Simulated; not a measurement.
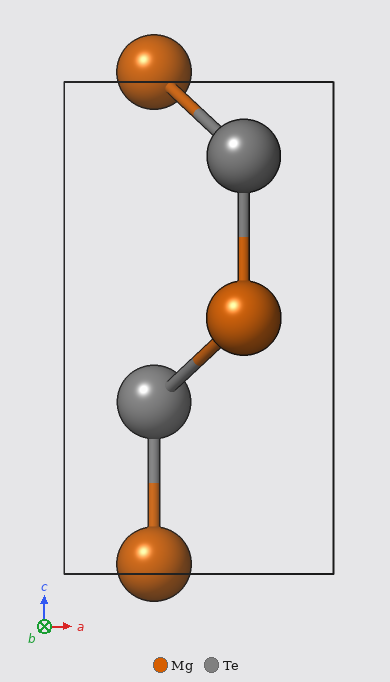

Ball-and-stick representation of a periodic structure, projected along the b axis. Lines trace the edges of the conventional unit cell.

Cell parameters: a = 4.805 Å, b = 4.805 Å, c = 7.605 Å, α = 90.00°, β = 90.00°, γ = 120.00°.

Bonds shown: Mg–Te up to 3.16 Å (cut-off distances).

Find the formula by counting the atoms in the cell.

MgTe. The cell holds 2 Mg, 2 Te, counting shared atoms by their share.

What kind of network do the bonds form?

The bonds build a three-dimensional framework.

Origin of the cell: a structure as deposited in the Crystallography Open Database. The cell was then strained or its atoms displaced on purpose. It was run through an electronic-structure code as a DFT input.

At this level of theory the cell isn't at rest (force components up to 2.2 eV/Å), so its distances can differ from those at equilibrium, the more so the softer the solid.

Timing: the PBEsol single point behind this (4 atoms in its input) needed 23 s on one thread (processor not recorded). Command: `dft run input.yaml --threads 1 --pin off --max-ram 1331MiB --backend cpu --events-out ev --progress --plain --runs-dir out`. The program was a development build.
